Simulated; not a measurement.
A series of calculations on Cu

**1. Relaxation**

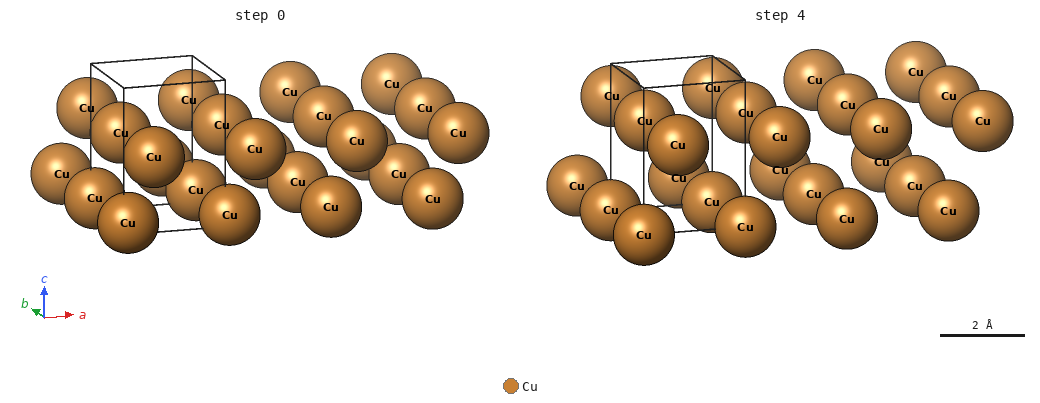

The structure of a crystal of Cu (set up in P-1) before (left) and after (right) a relaxation, at one scale.

Style: spheres-only. Shown: the cell of the calculation, repeated 4 × 3 × 1 with one cell outlined, slightly off an axis.

Case: a zone-boundary wave of random shape, sigma 0.25 Å; relaxed back.

Computed with an electronic-structure code, DFT PBE, scalar-relativistic, plane waves, PAW. Set-up: plane-wave cutoff 420 eV; k-point mesh 14 × 14 × 10; occupations gaussian; smearing width 0.15 eV; no spin polarisation; atoms relaxed in a fixed cell; force threshold 0.01 eV/Å; at most 80 steps.

What changed between the two?

The energy falls by 786 meV per atom in 3 accepted moves (4 points after the start). Largest force component: 5.8 eV/Å at the start, 0.00046 eV/Å at the end. 1 step only repeated the SCF at the same geometry. The largest moves, 0.31 Å, are those of Cu atoms. The lattice vectors keep their values. Some distances before and after: Cu–Cu 3.171 → 2.567 Å, Cu–Cu 1.973 → 2.567 Å, Cu–Cu 3.019 → 2.567 Å, Cu–Cu 2.943 → 2.567 Å. New near contacts form: Cu–Cu (3.17 → 2.57 Å). The space group (tolerance 0.01 Å) goes from P-1 (No. 2) to Fm-3m (No. 225). Cost: 52 s on 1 thread of AMD EPYC 9R45 96-Core Processor (Zen 5), on a shared host, peak memory 0.77 GiB.

**2. Relaxation**

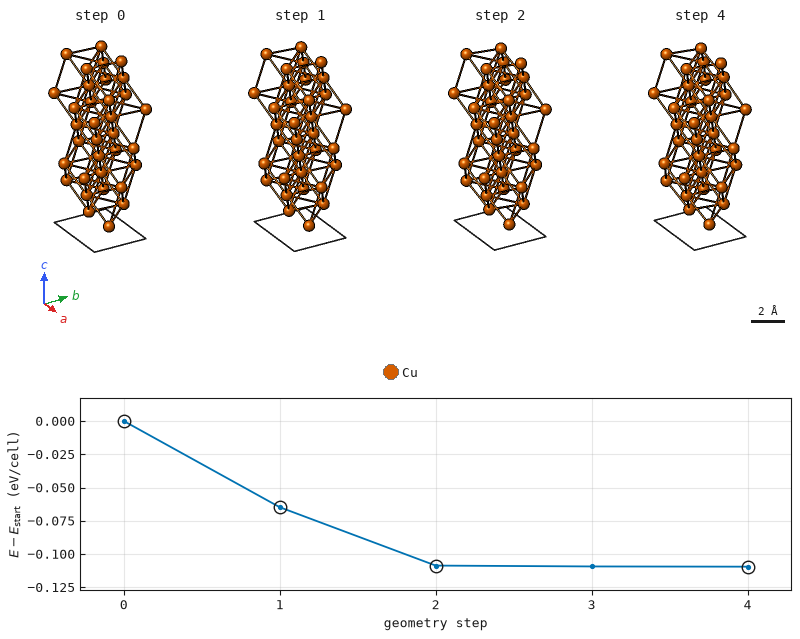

Frames of a relaxation of a slab of composition Cu (cut from the Fm-3m phase), marked on the history of the run. A ball-and-stick model of the 2 × 1 repeat of the cell, outlined in the plane, without the vacuum, seen slightly off an axis.

Case: (2 1 0) slab, atoms relaxed. The slab is the (2 1 0) face of Cu.

Method: DFT PBEsol, scalar-relativistic, plane waves, PAW. Settings: plane-wave cutoff 420 eV; k-point mesh 11 × 9 × 1; occupations gaussian; smearing width 0.1 eV; no spin polarisation; dipole correction; atoms relaxed in a fixed cell; force threshold 0.02 eV/Å; at most 60 steps.

Q: What happens along the run?

A: The energy falls by 0.110 eV per cell of the calculation in 4 geometry steps. The largest force component goes from 0.68 to 0.0022 eV/Å. The largest moves relative to the structure's centre, 0.13 Å, are those of Cu atoms. The lattice vectors keep their values. Some distances before and after: Cu–Cu 2.520 → 2.406 Å, Cu–Cu 2.520 → 2.427 Å, Cu–Cu 2.520 → 2.476 Å, Cu–Cu 2.520 → 2.559 Å. Among the angles between lasting bonds that change: Cu–Cu–Cu 120.0° → 125.8°, Cu–Cu–Cu 60.0° → 63.8°, Cu–Cu–Cu 90.0° → 93.6°. The run took 5.4 min on 4 threads of Intel(R) Xeon(R) 6975P-C (Granite Rapids), with other jobs on the host, peak memory 2.8 GiB. From step 0 to 1: Cu atoms move most (0.05 Å), energy −64.8 meV per cell of the calculation. From step 1 to 2: Cu atoms move most (0.08 Å), energy −43.9 meV per cell of the calculation. From step 2 to 4: energy −0.8 meV per cell of the calculation.

```tsv
step	E − E(0), meV/atom	largest force component, eV/Å
0	0.00	0.6808
1	-4.63	0.4350
2	-7.77	0.0570
3	-7.81	0.0268
4	-7.82	0.0022
```

**3. A change**

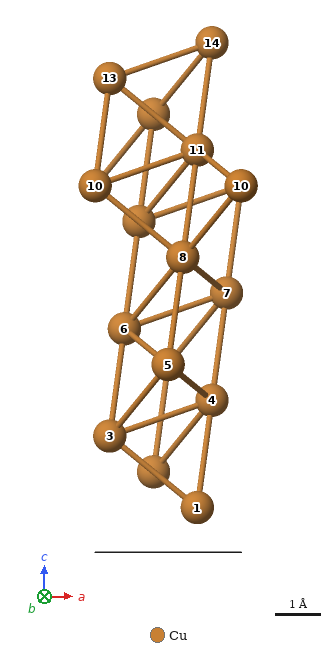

The starting point is a (2 1 0) slab of Cu as cut from the relaxed bulk. The picture is a ball-and-stick view of the 1 × 2 repeat of the cell, outlined in the plane, without the vacuum, seen along the b axis.

All numbers below come from an electronic-structure code, DFT PBEsol, scalar-relativistic, plane waves, PAW. Settings: plane-wave cutoff 420 eV; occupations gaussian; smearing width 0.1 eV; no spin polarisation. The k-mesh is chosen for each cell (11×9×42, 11×9×1).

The variant: The atoms of the slab are relaxed at the bulk's in-plane cell.

The input:
```yaml
crystal:
  lattice:
    - [3.5633720178, 0.0, 0.0]
    - [-1.7816860089, 3.9839710305, 0.0]
    - [0.0, 0.0, 25.3583246792]
  atoms:
    - { symbol: Cu, position: [0.7, 0.4, 0.2957608633] }
    - { symbol: Cu, position: [0.4, 0.8, 0.327182269] }
    - { symbol: Cu, position: [0.1, 0.2, 0.3586036746] }
    - { symbol: Cu, position: [0.8, 0.6, 0.3900250803] }
    - { symbol: Cu, position: [0.5, 0.0, 0.4214464859] }
    - { symbol: Cu, position: [0.2, 0.4, 0.4528678915] }
    - { symbol: Cu, position: [0.9, 0.8, 0.4842892972] }
    - { symbol: Cu, position: [0.6, 0.2, 0.5157107028] }
    - { symbol: Cu, position: [0.3, 0.6, 0.5471321085] }
    - { symbol: Cu, position: [0.0, 0.0, 0.5785535141] }
    - { symbol: Cu, position: [0.7, 0.4, 0.6099749197] }
    - { symbol: Cu, position: [0.4, 0.8, 0.6413963254] }
    - { symbol: Cu, position: [0.1, 0.2, 0.672817731] }
    - { symbol: Cu, position: [0.8, 0.6, 0.7042391367] }
basis:
  ecutwfc: 420
kpoints:
  mp_grid: { grid: [11, 9, 1] }
hamiltonian:
  xc: pbesol
scf:
  occupations: { method: gaussian, width: 0.1 }
output:
  forces: true
  eigenvalues: true
  write_density: true
  write_potential: true
  elf: true
  volumetric_format: npy
relax:
  adjacent_minimum: "off"
  f_tol: 0.02
  max_steps: 60
efield:
  axis: 3
  dipole_correction: true
  ramp_width: 0.04
```

Run as
```bash
dft run input.yaml --threads 4 --pin off --max-ram 10240MiB --backend cpu --events-out ev --progress --plain --runs-dir out
```

Q: What is the effect?

A: The surface energy (mean of the two faces) falls from 2.08 to 2.02 J/m². The top spacing, between the Cu and Cu planes, goes from 0.80 to 0.68 Å (−15.0 %), the bottom one (Cu to Cu) from 0.80 to 0.68 Å (−15.0 %). The cell doesn't change. The largest moves relative to the structure's centre, 0.13 Å, are those of Cu1 and Cu14. Cu14 goes at 10° to the normal (−c side). Some distances before and after: Cu–Cu 2.520 → 2.406 to 2.559 Å.

Drawn alike, the variant:

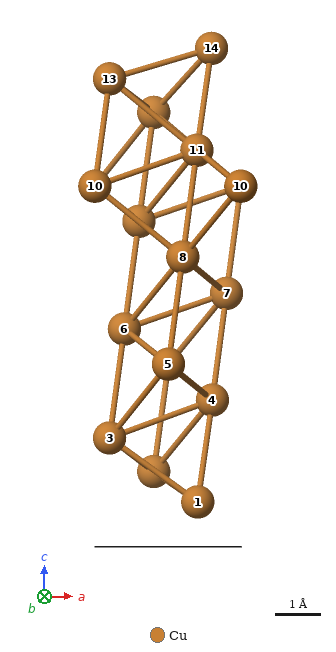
